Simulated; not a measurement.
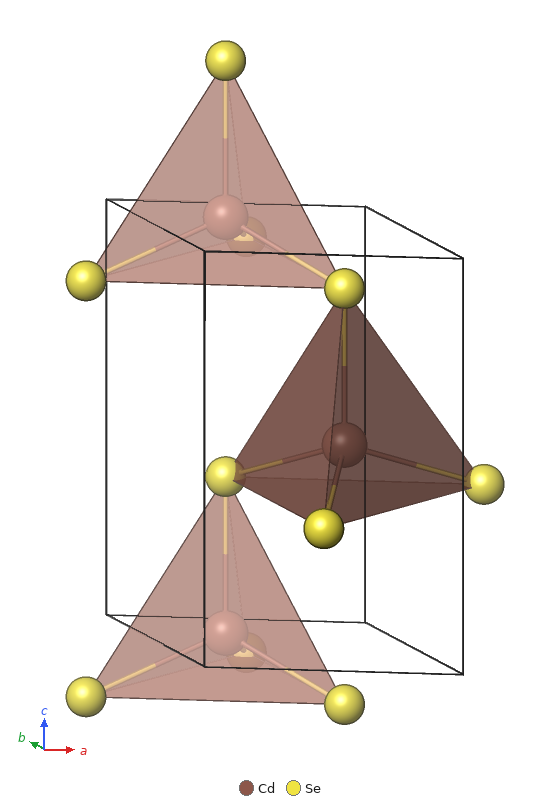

Shown here is a polyhedral view of the crystal, taken slightly off an axis. The wireframe shows the conventional unit cell. A few atoms beyond the faces are included.

CdSe, wurtzite, space group P6_3mc (No. 186), a = 4.383 Å, b = 4.383 Å, c = 7.154 Å, α = 90.00°, β = 90.00°, γ = 120.00°. The cell started as a structure as deposited in the Crystallography Open Database. Earlier steps of the study may have refined or changed the cell and positions. A calculation with the program used it as input.

This one geometry was computed with an electronic-structure code (DFT, plane waves, PAW) at three levels of theory: PBE, PBEsol and r2SCAN.

Q: Which level gives the highest pressure at this volume, and what does that say about its equilibrium volume?

A: Highest: PBE (0.0 GPa), which points to the largest equilibrium volume. Lowest, with the smallest volume: PBEsol (-2.6 GPa). Levels within 0.5 GPa of each other can't be told apart.

Q: How does the band gap change with the level of theory?

A: PBEsol: a gap of 0.42 eV, direct; PBE: a gap of 0.54 eV, direct; r2SCAN: a gap of 1.03 eV, direct.

Q: Collect the results in a table.

A:
| level | cutoff (eV) | k-mesh of the run's cell | gap (eV) | pressure (GPa) |
| --- | --- | --- | --- | --- |
| PBE | 420 | 12×12×6 | 0.54 | 0.0 |
| PBEsol | 420 | 12×12×6 | 0.42 | -2.6 |
| r2SCAN | 500 | 12×12×6 | 1.03 | -1.5 |

Gaps are taken on the k-mesh, the band path or extra points of each run.

Wall time of the runs with 4 atoms in the input: PBE single point, 3.1 min; PBEsol single point, 3.1 min; r2SCAN single point, 5.1 min. They ran on one thread of Arm Neoverse V2. Launch command: `dft run input.yaml --threads 1 --pin off --max-ram 2560MiB --backend cpu --events-out ev --progress --plain --runs-dir out`. Each time covers all that its run computed. The hosts were shared, so the times are rough. The program was a development build.
